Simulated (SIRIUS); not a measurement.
# Te (P3_121) in SIRIUS: further runs, part 3 of 3

SIRIUS 7.12.0. The steps go on from the part before.

## 8. Equation of state, LDA, 35.96 Å³/atom (volume scaled by 1.06)

File sirius.json:

```json
{
  "control": {
    "processing_unit": "cpu",
    "std_evp_solver_name": "lapack",
    "gen_evp_solver_name": "lapack",
    "verbosity": 2,
    "print_forces": false,
    "ortho_rf": true,
    "use_second_variation": true,
    "rmt_max": 3.0,
    "num_bands_to_print": 24,
    "save_wf": true
  },
  "parameters": {
    "electronic_structure_method": "full_potential_lapwlo",
    "xc_functionals": ["XC_LDA_X", "XC_LDA_C_PW"],
    "core_relativity": "dirac",
    "valence_relativity": "iora",
    "num_fv_states": 44,
    "smearing": "fermi_dirac",
    "smearing_width": 0.0018374661,
    "pw_cutoff": 20,
    "gk_cutoff": 3.31,
    "lmax_apw": 10,
    "lmax_rho": 8,
    "lmax_pot": 8,
    "num_mag_dims": 0,
    "auto_rmt": 0,
    "ngridk": [7, 7, 5],
    "shiftk": [0, 0, 0],
    "num_dft_iter": 80,
    "energy_tol": 1e-07,
    "density_tol": 1e-05,
    "use_symmetry": true
  },
  "settings": {"tol_ne": 1e-10},
  "iterative_solver": {"type": "exact"},
  "mixer": {"type": "anderson", "beta": 0.5, "max_history": 8},
  "unit_cell": {
    "lattice_vectors": [[8.5819181505, 0.0, 0.0], [-4.2909590752, 7.4321591315, 0.0], [0.0, 0.0, 11.4142979621]],
    "atom_types": ["Te"],
    "atom_files": {"Te": "Te.json"},
    "atoms": {"Te": [[0.731, 0.731, 0.0], [0.0, 0.269, 0.6666666667], [0.269, 0.0, 0.3333333333]]}
  }
}
```

File Te.json:

```json
{
  "name": "tellurium",
  "symbol": "Te",
  "number": 52,
  "mass": 127.6,
  "rmin": 1e-06,
  "rmt": 2.54,
  "nrmt": 800,
  "rinf": 14.28,
  "core": "1s2s2p3s3p3d",
  "valence": [
    {"basis": [{"enu": -0.03, "dme": 0, "n": 0, "auto": 0}, {"enu": -0.03, "dme": 1, "n": 0, "auto": 0}]},
    {"l": 0, "n": 1, "basis": [{"enu": -0.0491, "dme": 0, "n": 0, "auto": 0}]},
    {"l": 1, "n": 2, "basis": [{"enu": 0.07, "dme": 0, "n": 0, "auto": 0}]},
    {"l": 2, "n": 3, "basis": [{"enu": 0.07, "dme": 0, "n": 0, "auto": 0}]},
    {"l": 3, "n": 4, "basis": [{"enu": 0.07, "dme": 0, "n": 0, "auto": 0}]}
  ],
  "lo": [
    {
      "l": 0,
      "basis": [{"enu": -0.0491, "dme": 0, "n": 0, "auto": 0}, {"enu": -0.0491, "dme": 1, "n": 0, "auto": 0}]
    },
    {
      "l": 0,
      "basis": [{"enu": -5.7139, "dme": 0, "n": 4, "auto": 1}, {"enu": -5.7139, "dme": 1, "n": 4, "auto": 1}]
    },
    {
      "l": 0,
      "basis": [{"enu": -5.7139, "dme": 1, "n": 4, "auto": 1}, {"enu": -0.0491, "dme": 0, "n": 0, "auto": 0}]
    },
    {
      "l": 0,
      "basis": [{"enu": -0.0491, "dme": 0, "n": 0, "auto": 0}, {"enu": 2.4309, "dme": 0, "n": 0, "auto": 0}]
    },
    {"l": 1, "basis": [{"enu": 0.07, "dme": 0, "n": 0, "auto": 0}, {"enu": 0.07, "dme": 1, "n": 0, "auto": 0}]},
    {
      "l": 1,
      "basis": [{"enu": -3.896, "dme": 0, "n": 4, "auto": 1}, {"enu": -3.896, "dme": 1, "n": 4, "auto": 1}]
    },
    {"l": 1, "basis": [{"enu": -3.896, "dme": 1, "n": 4, "auto": 1}, {"enu": 0.07, "dme": 0, "n": 0, "auto": 0}]},
    {"l": 1, "basis": [{"enu": 0.07, "dme": 0, "n": 0, "auto": 0}, {"enu": 2.922, "dme": 0, "n": 0, "auto": 0}]},
    {"l": 2, "basis": [{"enu": 0.07, "dme": 0, "n": 0, "auto": 0}, {"enu": 0.07, "dme": 1, "n": 0, "auto": 0}]},
    {
      "l": 2,
      "basis": [{"enu": -1.2402, "dme": 0, "n": 4, "auto": 1}, {"enu": -1.2402, "dme": 1, "n": 4, "auto": 1}]
    },
    {
      "l": 2,
      "basis": [{"enu": -1.2402, "dme": 1, "n": 4, "auto": 1}, {"enu": 0.07, "dme": 0, "n": 0, "auto": 0}]
    },
    {"l": 2, "basis": [{"enu": 0.07, "dme": 0, "n": 0, "auto": 0}, {"enu": 3.294, "dme": 0, "n": 0, "auto": 0}]},
    {"l": 3, "basis": [{"enu": 0.07, "dme": 0, "n": 0, "auto": 0}, {"enu": 0.07, "dme": 1, "n": 0, "auto": 0}]},
    {"l": 3, "basis": [{"enu": 0.07, "dme": 0, "n": 0, "auto": 0}, {"enu": 2.767, "dme": 0, "n": 0, "auto": 0}]}
  ],
  "free_atom": [... radial grid and density of the free atom, the start of the SCF ...]
}
```

File sirius_start.json:

```json
{
  "control": {
    "processing_unit": "cpu",
    "std_evp_solver_name": "lapack",
    "gen_evp_solver_name": "lapack",
    "verbosity": 1,
    "print_forces": false,
    "ortho_rf": true,
    "use_second_variation": true,
    "rmt_max": 3.0,
    "num_bands_to_print": 24,
    "save_wf": false
  },
  "parameters": {
    "electronic_structure_method": "full_potential_lapwlo",
    "xc_functionals": ["XC_LDA_X", "XC_LDA_C_PW"],
    "core_relativity": "dirac",
    "valence_relativity": "iora",
    "num_fv_states": 44,
    "smearing": "fermi_dirac",
    "smearing_width": 0.0055123983,
    "pw_cutoff": 20,
    "gk_cutoff": 2.65,
    "lmax_apw": 10,
    "lmax_rho": 8,
    "lmax_pot": 8,
    "num_mag_dims": 0,
    "auto_rmt": 0,
    "ngridk": [3, 3, 2],
    "shiftk": [0, 0, 0],
    "num_dft_iter": 30,
    "energy_tol": 0.01,
    "density_tol": 0.05,
    "use_symmetry": true
  },
  "settings": {"tol_ne": 1e-10},
  "iterative_solver": {"type": "exact"},
  "mixer": {"type": "anderson", "beta": 0.5, "max_history": 8},
  "unit_cell": {
    "lattice_vectors": [[8.5819181505, 0.0, 0.0], [-4.2909590752, 7.4321591315, 0.0], [0.0, 0.0, 11.4142979621]],
    "atom_types": ["Te"],
    "atom_files": {"Te": "Te.json"},
    "atoms": {"Te": [[0.731, 0.731, 0.0], [0.0, 0.269, 0.6666666667], [0.269, 0.0, 0.3333333333]]}
  }
}
```

Started as:

```sh
> OMP_NUM_THREADS=1 sirius.scf --input=sirius_start.json --output=start.json
> OMP_NUM_THREADS=1 sirius.scf --input=sirius.json --output=output.json --task=1
```

It took 76 s on 1 thread of Intel Xeon 6975P-C (Granite Rapids), shared host; peak memory 0.73 GiB.

It converged, with:

| Item | Value |
| --- | --- |
| Free energy | -554395.8274 eV |
| Band gap on the k mesh | 0.59 eV, indirect (least direct gap 0.72 eV) |
| All electrons inside the program's atomic spheres | Te 49.66 (radii Te 2.54 bohr) |

Caveat: spin-orbit coupling is left out, which moves the levels of the heavy elements; an odd mesh through Γ misses points on the zone boundary, where band edges often lie.

## 9. Equation of state, LDA

Potentials or basis: all-electron FP-LAPW, apw+lo standard.

This step only gathers the single runs of the series.

What came out:

```
Equilibrium volume                        : 32.63 Å³/atom
Bulk modulus at fixed shape and positions : 56 GPa
Pressure derivative of the bulk modulus   : 4.9 (rough: it moves with the points fitted)
```

Energy against volume, from the lowest point:
| volume (Å³/atom) | energy (meV/atom) |
| --- | --- |
| 31.890 | 2.97 |
| 32.568 | 0.00 |
| 33.247 | 1.72 |
| 33.925 | 8.24 |
| 34.604 | 18.52 |
| 35.282 | 31.97 |
| 35.961 | 48.84 |

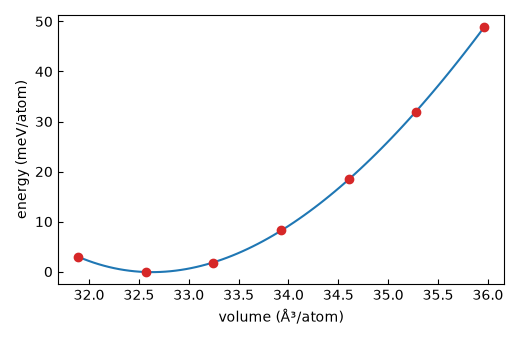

E(V) and its fit.

Caveat: the cell was scaled at fixed shape and fractional positions, which overstates the stiffness of a crystal with free parameters, most of all of layers and chains. Spin-orbit coupling is left out, which matters for the levels of Te.
